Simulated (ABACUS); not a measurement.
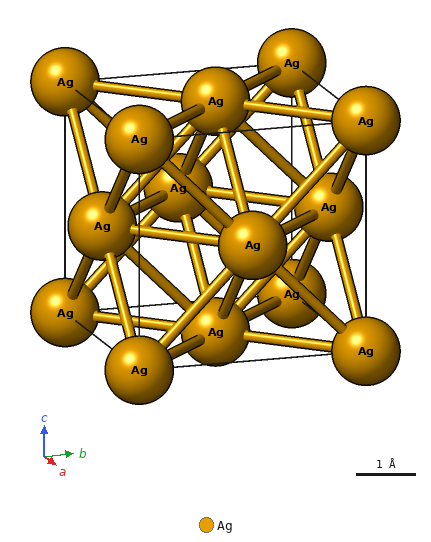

The structure as given in the input (ball-and-stick view of the cell 4 times as large as that of the calculation, set on its symmetry axes, seen slightly off an axis). Near neighbours in the crystal (not all of them lie inside the picture): Ag has 12 Ag at 2.89 Å.

**Band-structure run, with input and output: Ag**

The run: band-structure run of Ag (Fm-3m, 1 atom in the cell). Method and program: Kohn-Sham DFT of a periodic cell, SCAN, SG15 ONCV 1.2 PBE, no spin polarisation (ABACUS 3.10.1).

The structure derives from an entry of the Crystallography Open Database. It belongs to a series of runs on one base structure; here: bands on the converged density.

Output:
```
ABACUS v3.10.1

               Atomic-orbital Based Ab-initio Computation at UStc

 ------------------------------------------------------------------------------------

 READING GENERAL INFORMATION
                           global_out_dir = OUT.Ag/
                           global_in_card = INPUT
                               pseudo_dir = ./
                              orbital_dir = ./
                                    DSIZE = 4
                                    GSIZE = 1

 READING UNITCELL INFORMATION
                                    ntype = 1
                  lattice constant (Bohr) = 1.88973
              lattice constant (Angstrom) = 1

 READING ATOM TYPE 1
                               atom label = Ag
                      L=0, number of zeta = 3
                      L=1, number of zeta = 2
                      L=2, number of zeta = 2
                      L=3, number of zeta = 1
             number of atom for this type = 1

                        TOTAL ATOM NUMBER = 1
DIRECT COORDINATES
    atom                   x                   y                   z     mag                  vx                  vy                  vz
taud_Ag1            0.0000000000        0.0000000000        0.0000000000  0.0000        0.0000000000        0.0000000000        0.0000000000

                          Volume (Bohr^3) = 115.046
                             Volume (A^3) = 17.0481

 Lattice vectors: (Cartesian coordinate: in unit of a_0)
                   +0            +2.04275            +2.04275
             +2.04275                  +0            +2.04275
             +2.04275            +2.04275                  +0
 Reciprocal vectors: (Cartesian coordinate: in unit of 2 pi/a_0)
            -0.244768           +0.244768           +0.244768
            +0.244768           -0.244768           +0.244768
            +0.244768           +0.244768           -0.244768
 The esolver type has been set to : ksdft_lcao

                PAO radial cut off (Bohr) = 10

 Read in pseudopotential file is Ag_ONCV_PBE-1.2.upf
                     pseudopotential type = NC
          exchange-correlation functional = PBE
                 nonlocal core correction = 0
                        valence electrons = 19
                                     lmax = 2
                           number of zeta = 0
                     number of projectors = 6
                           L of projector = 0
                           L of projector = 0
                           L of projector = 1
                           L of projector = 1
                           L of projector = 2
                           L of projector = 2
 XC functional updated to : scan
          exchange-correlation functional = SCAN
     initial pseudo atomic orbital number = 0

 SETUP THE ELECTRONS NUMBER
            electron number of element Ag = 19
      total electron number of element Ag = 19
            AUTOSET number of electrons:  = 19
                           occupied bands = 10
                                   NLOCAL = 26
                                   NBANDS = 20
                                   NBANDS = 20
                                   NLOCAL = 26

%%%%%%%%%%%%%%%%%%%%%%%%%%%%%%%%%%%%%%%%%%%%%%%%%%%%%%%%%%%%%%%%%%%%%%%%%%%%%%%%%%%%%%%%%%%%%%%%%%%%%%%%%%
 Warning: the number of valence electrons in pseudopotential > 11 for Ag: [Kr] 4d10 5s1
 Pseudopotentials with additional electrons can yield (more) accurate outcomes, but may be less efficient.
 If you're confident that your chosen pseudopotential is appropriate, you can safely ignore this warning.
%%%%%%%%%%%%%%%%%%%%%%%%%%%%%%%%%%%%%%%%%%%%%%%%%%%%%%%%%%%%%%%%%%%%%%%%%%%%%%%%%%%%%%%%%%%%%%%%%%%%%%%%%%

 SETUP THE PLANE WAVE BASIS
 energy cutoff for charge/potential (unit:Ry) = 400
            fft grid for charge/potential = [ 36, 36, 36 ]
                        fft grid division = [ 3, 3, 3 ]
        big fft grid for charge/potential = [ 12, 12, 12 ]
                                     nbxx = 432
                                     nrxx = 11664

 SETUP PLANE WAVES FOR CHARGE/POTENTIAL
                    number of plane waves = 15593
                         number of sticks = 823

 PARALLEL PW FOR CHARGE/POTENTIAL
     PROC   COLUMNS(POT)             PW
        1            206           3899
        2            206           3899
        3            206           3899
        4            205           3896
 --------------- sum -------------------
        4            823          15593
                            number of |g| = 203
                                  max |g| = 36.1266
                                  min |g| = 0.179734

----------- Double Check Mixing Parameters Begin ------------
mixing_type: broyden
mixing_beta: 0.7
mixing_gg0: 1
mixing_gg0_min: 0.1
mixing_ndim: 8
----------- Double Check Mixing Parameters End ------------

 SETUP K-POINTS
                                    nspin = 1
                                   nkstot = 102
K-POINTS DIRECT COORDINATES
 KPOINTS    DIRECT_X    DIRECT_Y    DIRECT_Z  WEIGHT
       1  0.00000000  0.00000000  0.00000000  1.0000
       2  0.05000000  0.00000000  0.05000000  1.0000
       3  0.10000000  0.00000000  0.10000000  1.0000
       4  0.15000000  0.00000000  0.15000000  1.0000
       5  0.20000000  0.00000000  0.20000000  1.0000
       6  0.25000000  0.00000000  0.25000000  1.0000
       7  0.30000000  0.00000000  0.30000000  1.0000
       8  0.35000000  0.00000000  0.35000000  1.0000
       9  0.40000000  0.00000000  0.40000000  1.0000
      10  0.45000000  0.00000000  0.45000000  1.0000
      11  0.50000000  0.00000000  0.50000000  1.0000
      12  0.50000000  0.02500000  0.52500000  1.0000
      13  0.50000000  0.05000000  0.55000000  1.0000
      14  0.50000000  0.07500000  0.57500000  1.0000
      15  0.50000000  0.10000000  0.60000000  1.0000
      16  0.50000000  0.12500000  0.62500000  1.0000
      17  0.50000000  0.15000000  0.65000000  1.0000
      18  0.50000000  0.17500000  0.67500000  1.0000
      19  0.50000000  0.20000000  0.70000000  1.0000
      20  0.50000000  0.22500000  0.72500000  1.0000
      21  0.50000000  0.25000000  0.75000000  1.0000
      22  0.48750000  0.26250000  0.75000000  1.0000
      23  0.47500000  0.27500000  0.75000000  1.0000
      24  0.46250000  0.28750000  0.75000000  1.0000
      25  0.45000000  0.30000000  0.75000000  1.0000
      26  0.43750000  0.31250000  0.75000000  1.0000
      27  0.42500000  0.32500000  0.75000000  1.0000
      28  0.41250000  0.33750000  0.75000000  1.0000
      29  0.40000000  0.35000000  0.75000000  1.0000
      30  0.38750000  0.36250000  0.75000000  1.0000
[... 72 further k points ...]

           k-point number in this process = 102
       minimum distributed K point number = 102

[... K-POINTS CARTESIAN COORDINATES: 102 rows ...]

[... K-POINTS DIRECT COORDINATES: 102 rows ...]

 SETUP PLANE WAVES FOR WAVE FUNCTIONS
     energy cutoff for wavefunc (unit:Ry) = 100
              fft grid for wave functions = [ 36, 36, 36 ]
                    number of plane waves = 2565
                         number of sticks = 253

 PARALLEL PW FOR WAVE FUNCTIONS
     PROC   COLUMNS(POT)             PW
        1             63            641
        2             63            641
        3             63            642
        4             64            641
 --------------- sum -------------------
        4            253           2565

 SET NONLOCAL PSEUDOPOTENTIAL PROJECTORS
 max number of nonlocal projetors among all species is 6

 -------------------------------------------
 NONSELF-CONSISTENT
 -------------------------------------------

 SETUP SEARCHING RADIUS FOR PROGRAM TO SEARCH ADJACENT ATOMS
                  longest orb rcut (Bohr) = 7
   longest nonlocal projector rcut (Bohr) = 2.72
                     search radius (Bohr) = 19.4
              searching radius is (Bohr)) = 19.4
         searching radius unit is (Bohr)) = 1.89
                         PeriodicBoundary = 1
                        Radius(unit:lat0) = 10.3
                                   glayer = [ 6, 6, 6 ]
                             glayer_minus = [ 5, 5, 5 ]

Find the coordinate range of the input atom(unit:lat0).
                                  min_tau = [ -20.4, -20.4, -20.4 ]
                                  max_tau = [ 20.4, 20.4, 20.4 ]
                                BoxNumber = [ 11, 11, 11 ]

 SETUP EXTENDED REAL SPACE GRID FOR GRID INTEGRATION
                          real space grid = [ 36, 36, 36 ]
                 big cell numbers in grid = [ 12, 12, 12 ]
             meshcell numbers in big cell = [ 3, 3, 3 ]
                        extended fft grid = [ 19, 19, 19 ]
                dimension of extened grid = [ 51, 51, 51 ]
                            UnitCellTotal = 125
              Atom number in sub-FFT-grid = 1
    Local orbitals number in sub-FFT-grid = 26
                                ParaV.nnr = 42081
                                 init_chg = file
 try to read charge from file
 Read in the charge density: OUT.Ag//Ag-CHARGE-DENSITY.restart
 try to read kinetic energy density from file
 Read in the kinetic energy density: OUT.Ag//Ag-TAU-DENSITY.restart

 LCAO ALGORITHM --------------- ION=   1  ELEC=   1--------------------------------
[... levels at 102 k points of this process ...]

 Density error is 0.00000000000
----------------------------------------------------------
     Energy           Rydberg                 eV
----------------------------------------------------------
 E_KohnSham     -287.4877109450      -3911.4709738285
 E_KS(sigma->0) -287.4876735892      -3911.4704655778
 E_Harris       -287.4877109450      -3911.4709738285
 E_band         -18.0094372408       -245.0309642479
 E_one_elec     -111.3124580633      -1514.4836880474
 E_Hartree      65.3409311988        889.0089769302
 E_xc           -27.1335776230       -369.1712627984
 E_Ewald        -214.3825317460      -2916.8239834116
 E_entropy(-TS) -0.0000747114        -0.0010165013
 E_descf        0.0000000000         0.0000000000
 E_exx          0.0000000000         0.0000000000
 E_Fermi        1.4740713111         20.0557690898
----------------------------------------------------------

 charge density convergence is achieved
 final etot is -3911.4709738 eV
 EFERMI = 20.055769090 eV

 STATE ENERGY(eV) AND OCCUPATIONS    NSPIN == 1
 1/102 kpoint (Cartesian) = 0.0000 0.0000 0.0000 (479 pws)
       1       -77.0263      0.0196078
       2       -39.6621      0.0196078
       3       -39.6621      0.0196078
       4       -39.6621      0.0196078
       5        9.88271      0.0196078
       6        12.7873      0.0196078
       7        12.7873      0.0196078
       8        12.7873      0.0196078
       9        13.8245      0.0196078
      10        13.8245      0.0196078
      11        35.7648        0.00000
      12        39.1810        0.00000
      13        39.1810        0.00000
      14        39.1810        0.00000
      15        47.0049        0.00000
      16        47.0049        0.00000
      17        47.0049        0.00000
      18        47.9804        0.00000
      19        49.7680        0.00000
      20        49.7680        0.00000

 2/102 kpoint (Cartesian) = 0.0000 0.024477 0.0000 (484 pws)
       1       -77.0257      0.0196078
       2       -39.6661      0.0196078
       3       -39.6637      0.0196078
       4       -39.6637      0.0196078
       5        9.99109      0.0196078
       6        12.7448      0.0196078
       7        12.8264      0.0196078
       8        12.8264      0.0196078
       9        13.7820      0.0196078
      10        13.8423      0.0196078
      11        35.7826        0.00000
      12        38.8260        0.00000
      13        38.8260        0.00000
      14        38.8855        0.00000
      15        46.6377        0.00000
      16        46.6377        0.00000
      17        47.2805        0.00000
      18        47.8826        0.00000
      19        49.2246        0.00000
      20        50.7796        0.00000

 3/102 kpoint (Cartesian) = 0.0000 0.048954 0.0000 (488 pws)
       1       -77.0240      0.0196078
       2       -39.6777      0.0196078
       3       -39.6683      0.0196078
       4       -39.6683      0.0196078
       5        10.3073      0.0196078
       6        12.6228      0.0196078
       7        12.9422      0.0196078
       8        12.9422      0.0196078
       9        13.6674      0.0196078
      10        13.8944      0.0196078
      11        35.8344        0.00000
      12        37.8266        0.00000
      13        37.8266        0.00000
      14        38.1735        0.00000
      15        45.2710        0.00000
      16        46.4852        0.00000
      17        46.4852        0.00000
      18        48.0960        0.00000
      19        50.8764        0.00000
      20        52.7818        0.00000

 4/102 kpoint (Cartesian) = 0.0000 0.073430 0.0000 (491 pws)
       1       -77.0214      0.0196078
       2       -39.6957      0.0196078
       3       -39.6754      0.0196078
       4       -39.6754      0.0196078
       5        10.7940      0.0196078
       6        12.4376      0.0196078
       7        13.1302      0.0196078
       8        13.1302      0.0196078
       9        13.5297      0.0196078
      10        13.9765      0.0196078
      11        35.9150        0.00000
      12        36.4108        0.00000
      13        36.4108        0.00000
      14        37.3079        0.00000
      15        42.0940        0.00000
      16        47.0191        0.00000
      17        47.0191        0.00000
      18        49.4185        0.00000
      19        53.9663        0.00000
      20        55.0237        0.00000

 5/102 kpoint (Cartesian) = 0.0000 0.097907 0.0000 (492 pws)
       1       -77.0180      0.0196078
       2       -39.7182      0.0196078
       3       -39.6843      0.0196078
       4       -39.6843      0.0196078
       5        11.3353      0.0196078
       6        12.2117      0.0196078
       7        13.3817      0.0196078
       8        13.3817      0.0196078
       9        13.5023      0.0196078
      10        14.0817      0.0196078
      11        34.8462        0.00000
      12        34.8462        0.00000
      13        36.0165        0.00000
      14        36.3349        0.00000
      15        39.1738        0.00000
      16        48.1770        0.00000
      17        48.1770        0.00000
      18        51.1908        0.00000
      19        55.5483        0.00000
      20        57.2240        0.00000

 6/102 kpoint (Cartesian) = 0.0000 0.12238 0.0000 (495 pws)
       1       -77.0141      0.0196078
       2       -39.7429      0.0196078
       3       -39.6942      0.0196078
       4       -39.6942      0.0196078
       5        11.6600      0.0196078
       6        11.9705      0.0196078
       7        13.6822      0.0196078
       8        13.6822      0.0196078
       9        13.8763      0.0196078
      10        14.2006      0.0196078
      11        33.3140        0.00000
      12        33.3140        0.00000
      13        34.7612        0.00000
      14        36.1286        0.00000
      15        37.2060        0.00000
      16        49.8594        0.00000
      17        49.8594        0.00000
      18        53.3235        0.00000
      19        54.0762        0.00000
      20        59.2154        0.00000

[... levels at 96 further k points ...]

 --------------------------------------------
 !FINAL_ETOT_IS -3911.470973828455 eV
 --------------------------------------------

 Output bands in file: OUT.Ag/BANDS_1.dat
```

The run was set up as follows.

Input file:
```
INPUT_PARAMETERS
suffix              Ag
calculation         nscf
basis_type          lcao
pseudo_dir          ./
orbital_dir         ./
symmetry            -1
dft_functional      scan
ecutwfc             100.0
pseudo_rcut         10
nspin               1
nbands              20
ks_solver           genelpa
smearing_method     fd
smearing_sigma      0.00367493
scf_thr             1e-07
scf_nmax            100
mixing_type         broyden
mixing_beta         0.7
mixing_tau          1
init_chg            file
out_band            1
```

File STRU:
```
ATOMIC_SPECIES
Ag 107.8682 Ag_ONCV_PBE-1.2.upf

NUMERICAL_ORBITAL
Ag_confined-atom_7au_3s2p2d1f.orb

LATTICE_CONSTANT
1.8897261246

LATTICE_VECTORS
0.0000000000 2.0427500000 2.0427500000
2.0427500000 0.0000000000 2.0427500000
2.0427500000 2.0427500000 0.0000000000

ATOMIC_POSITIONS
Direct

Ag
0.0
1
0.0000000000 0.0000000000 0.0000000000 1 1 1
```

File KPT:
```
K_POINTS
12
Line
0.00000000 0.00000000 0.00000000 10 // G
0.50000000 0.00000000 0.50000000 10 // X
0.50000000 0.25000000 0.75000000 10 // W
0.37500000 0.37500000 0.75000000 10 // K
0.00000000 0.00000000 0.00000000 10 // G
0.50000000 0.50000000 0.50000000 10 // L
0.62500000 0.25000000 0.62500000 10 // U
0.50000000 0.25000000 0.75000000 10 // W
0.50000000 0.50000000 0.50000000 10 // L
0.37500000 0.37500000 0.75000000 1 // K
0.62500000 0.25000000 0.62500000 10 // U
0.50000000 0.00000000 0.50000000 1 // X
```

Launch command:
```bash
OMP_NUM_THREADS=1 mpirun -np 4 abacus > log
```

Summary:

| quantity | value |
| --- | --- |
| outcome | converged |
| space group (tolerance 0.01 Å) | Fm-3m (225) |
| electrons treated | 19 |
| Fermi energy of the self-consistent step | 17.672 eV |
| hardware | 4 threads of Intel Xeon @ 2.90GHz (Ice Lake), 16 GiB of memory available, shared host |
| wall time | 1.1 s (CPU time 4 s) |
| peak memory | 0.36 GiB |

Points of doubt noted for this run: home made orbitals.
